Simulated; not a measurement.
Given this structure:

```xyz
4
Lattice="4.0038 0.0000 0.0000 -2.0019 3.4674 0.0000 0.0000 0.0000 6.5775" Properties=species:S:1:pos:R:3 pbc="T T T"
Al    2.0019    1.1558    3.2902
Al    0.0000    2.3116    0.0015
As    2.0019    1.1558    5.7538
As    0.0000    2.3116    2.4651
```

**Interpret the file: composition, symmetry and coordination.**

The material is AlAs. The symmetry is that of P6_3mc (No. 186), on a primitive hexagonal lattice. The structure is of the kind named wurtzite. The cell comprises 2 formula units: 2 Al, 2 As. About every Al there are four As in a tetrahedral arrangement at 2.45 to 2.46 Å. Each As atom has four Al in a tetrahedral arrangement at 2.45 to 2.46 Å around it. The bonds build a three-dimensional framework.

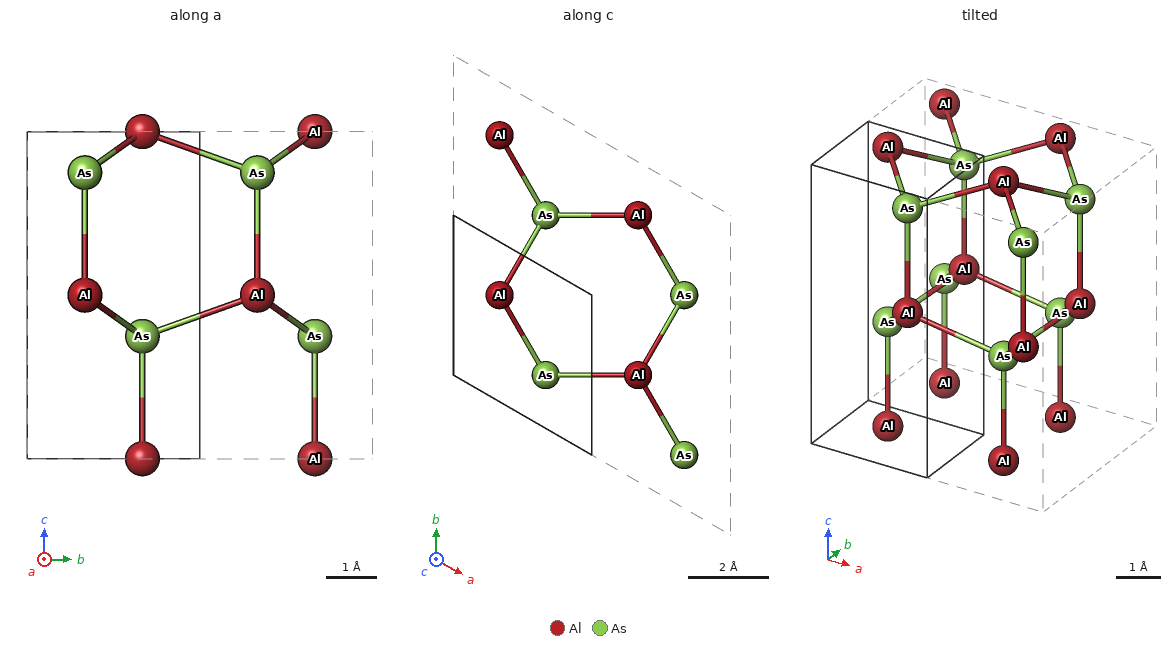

View along the a axis, along the c axis and slightly off an axis, drawn as a ball-and-stick model. A block of 2×2×1 cells is shown, with one conventional unit cell in solid outline. Colours: aluminium red, arsenic green.

Provenance: a structure listed in the Materials Project, with elements exchanged, so it need not be a known form of the compound. It is drawn as it came out of a relaxation with DFT PBEsol, scalar-relativistic, plane waves, PAW.

The PBEsol cell relaxation behind this (4 atoms in its input) took 43 s on one thread of Arm Neoverse V2, with a peak memory of 0.44 GiB. Launch command: `dft run input.yaml --threads 1 --pin off --max-ram 2560MiB --backend cpu --events-out ev --progress --plain --runs-dir out`. The host was shared, so the time is rough. The program was a development build.
